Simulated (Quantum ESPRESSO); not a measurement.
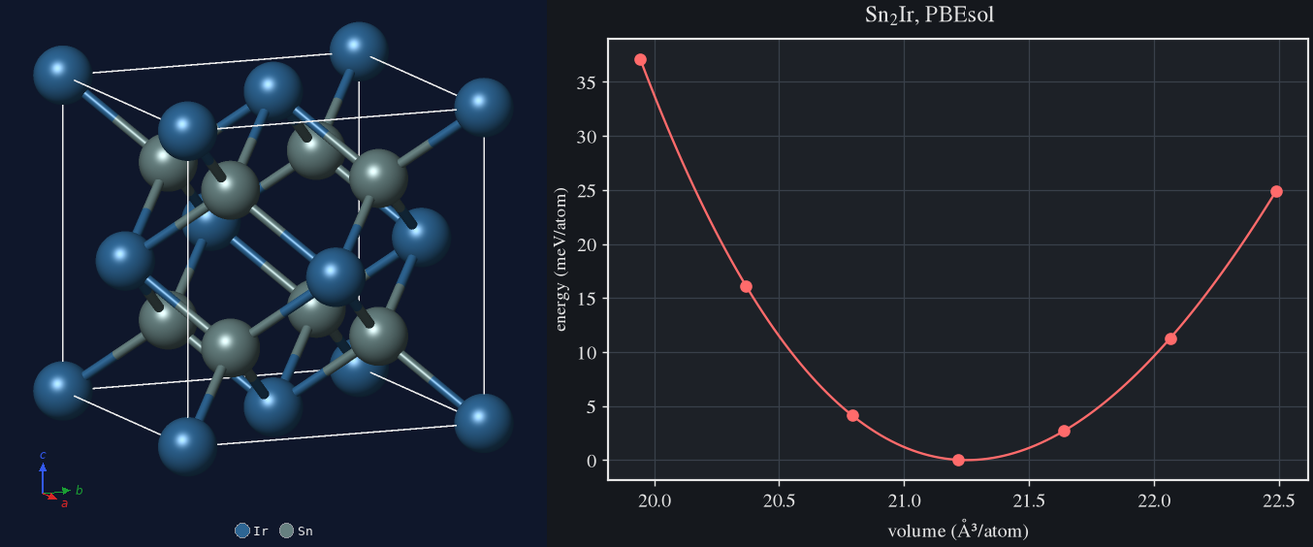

The figure shows the energy against volume for Sn₂Ir, space group Fm-3m (No. 225). The conventional cell is drawn beside the plot.

The given structure:
```xyz
3
Lattice="0.0000 3.1690 3.1690 3.1690 0.0000 3.1690 3.1690 3.1690 0.0000" Properties=species:S:1:pos:R:3 pbc="T T T"
Ir    0.0000    0.0000    0.0000
Sn    4.7535    4.7535    4.7535
Sn    1.5845    1.5845    1.5845
```

How it was computed, with Quantum ESPRESSO 7.5: plane-wave DFT, no spin polarisation; energies at scaled volumes of the given cell, shape and fractions fixed, counted from the fit's minimum, third-order Birch-Murnaghan fit. Level: PBEsol.

- k mesh: 7×7×7
- occupations: Fermi–Dirac
- smearing width: 0.05 eV
- potentials: GBRV 1.5 PBEsol
- wave cutoff: 925.2 eV
- density cutoff: 7401 eV

From this curve and the settings, what does the calculation give for the pressure at the same points?

The pressure falls from 9.55 GPa at volume 19.94 Å³/atom to −6.22 GPa at 22.49 Å³/atom, and changes sign near 21.22 Å³/atom.

```tsv
volume (Å³/atom)	pressure (GPa)
19.94	9.55
20.37	5.92
20.79	2.73
21.22	-0.01
21.64	-2.40
22.07	-4.45
22.49	-6.22
```

Run time: the PBEsol equation of state behind this (3 atoms in its input) took 4.9 min (wall time) on 2 MPI ranks of AMD EPYC 7R43 (Zen 3). Command: `OMP_NUM_THREADS=1 mpirun -n 2 pw.x -nk 2 -in pw.in > pw.out`. The host was shared with other jobs.
